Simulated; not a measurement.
The coordinates of a crystal:

```yaml
crystal:
  lattice:
    - [2.75692, 0.00000, 0.00000]
    - [-1.37846, 2.38756, 0.00000]
    - [0.00000, 0.00000, 5.65648]
  atoms:
    - { symbol: Ta, position: [0.00000, 0.00000, 0.00000] }
    - { symbol: Ta, position: [0.00000, 0.00000, 0.50000] }
    - { symbol: N, position: [0.33333, 0.66667, 0.25000] }
    - { symbol: N, position: [0.66667, 0.33333, 0.75000] }
```

Q: Describe what this structure looks like.

A: The solid is TaN. It belongs to space group P6_3/mmc (No. 194) and has a primitive hexagonal lattice. The structure is of the kind named nickel arsenide (NiAs) type. In the cell are 2 Ta, 2 N, which makes 2 formula units. Ta bonds to eight Ta and six N (2.76 to 2.83 Å to Ta, 2.13 Å to N). About every N there are six Ta in a trigonal prismatic arrangement at 2.13 Å. The bonds build a three-dimensional framework.

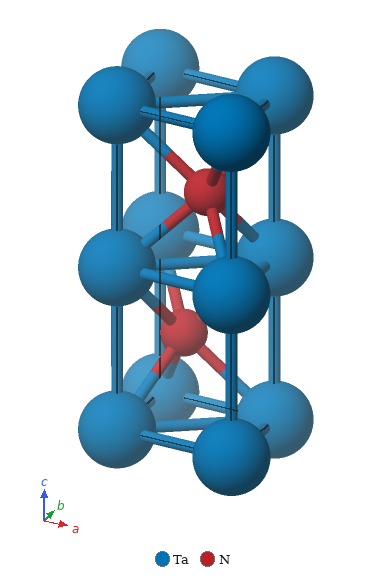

Shown here is a ball-and-stick view of the crystal, taken slightly off an axis. The parallelepiped is the conventional unit cell. Colours: tantalum blue, nitrogen red.

The structure was taken from a structure as deposited in the Crystallography Open Database. It was relaxed with DFT PBEsol, scalar-relativistic, plane waves, PAW under a constraint or pressure on the cell, so some stress remains.

At this level of theory the cell isn't at rest (compressed, at 60 GPa), so its distances can differ from those at equilibrium, the more so the softer the solid.

Cost: the run behind this (4 atoms in its input) took 21 s on one thread of Intel Xeon Platinum 8488C (Sapphire Rapids), with a peak memory of 0.48 GiB. Command: `dft run input.yaml --threads 1 --pin off --max-ram 2560MiB --backend cpu --events-out ev --progress --plain --runs-dir out`. The host was shared, so the time is rough. The program was a development build.
